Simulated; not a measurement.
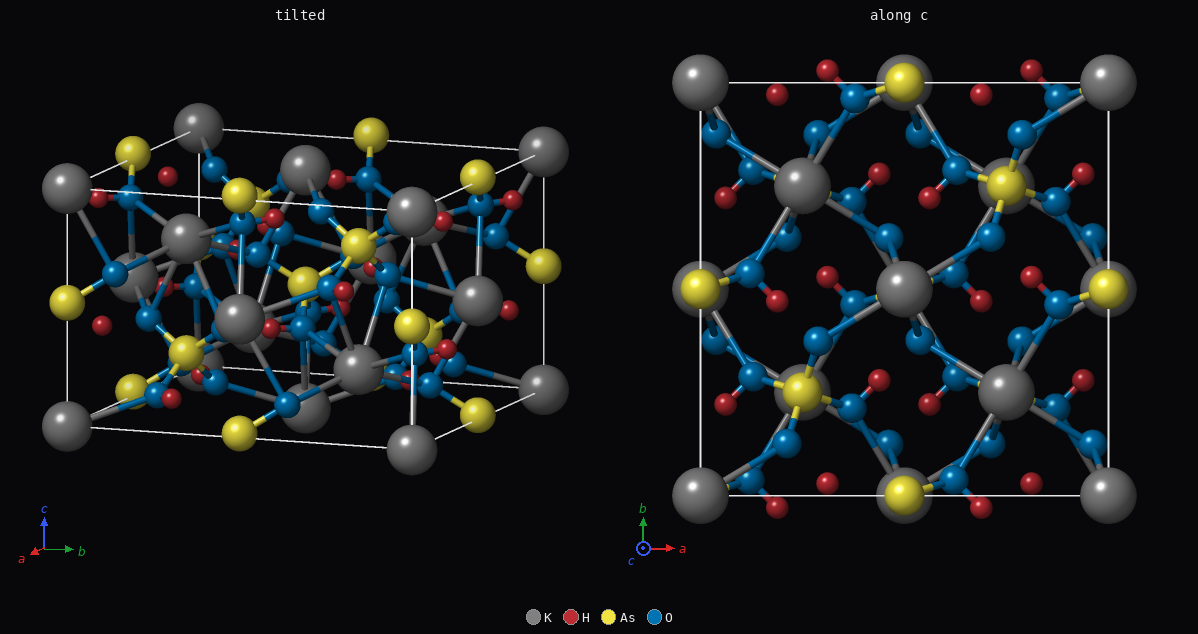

The figure gives a ball-and-stick picture of the atoms, viewed slightly off an axis and along the c axis. The lines enclose the conventional unit cell; boundary atoms appear with their images.

KAsH2O4, space group Fdd2 (No. 43), a = 10.761 Å, b = 10.892 Å, c = 7.124 Å, α = 90.00°, β = 90.00°, γ = 90.00°. Provenance: a structure listed in the Materials Project. Earlier steps of the study may have refined or changed the cell and positions. It was the input of a calculation with the program.

This one geometry was computed with an electronic-structure code (DFT, plane waves, PAW) at five levels of theory: PBE, r2SCAN, HSE06, PBE with spin-orbit coupling and PBE0. It was relaxed beforehand with r2SCAN.

> Which level gives the highest pressure at this volume, and what does that say about its equilibrium volume?

Highest: PBE (4.3 GPa) and PBE with spin-orbit coupling (4.3 GPa), which points to the largest equilibrium volume. Lowest, with the smallest volume: r2SCAN (0.0 GPa), HSE06 (-0.2 GPa) and PBE0 (-0.2 GPa). Levels within 0.5 GPa of each other can't be told apart.

> How does the band gap change with the level of theory?

PBE: a gap of 4.27 eV, direct; PBE with spin-orbit coupling: a gap of 4.27 eV, direct; r2SCAN: a gap of 4.85 eV, direct; HSE06: a gap of 6.08 eV, direct; PBE0: a gap of 6.85 eV, direct.

> Collect the results in a table.

| level | cutoff (eV) | k-mesh of the run's cell | gap (eV) | pressure (GPa) |
| --- | --- | --- | --- | --- |
| PBE | 420 | 6×6×6 | 4.27 | 4.3 |
| r2SCAN | 500 | 6×6×6 | 4.85 | 0.0 |
| HSE06 | 420 | 4×4×4 | 6.08 | -0.2 |
| PBE with spin-orbit coupling | 420 | 6×6×6 | 4.27 | 4.3 |
| PBE0 | 420 | 4×4×4 | 6.85 | -0.2 |

Gaps are taken on the k-mesh, the band path or extra points of each run.

Run times: 5 timed runs behind this (inputs of 16 atoms) took 23 s to 3.1 min of wall time each (median 40 s), on one NVIDIA H100 GPU, with 2 threads of AMD EPYC 7R13 (Zen 3). Of these: PBE band structure, 23 s; r2SCAN single point, 25 s; PBE0 single point, 2.8 min; HSE06 single point, 3.1 min. This isn't a like-for-like benchmark. The hosts were shared, and the program was a development build.
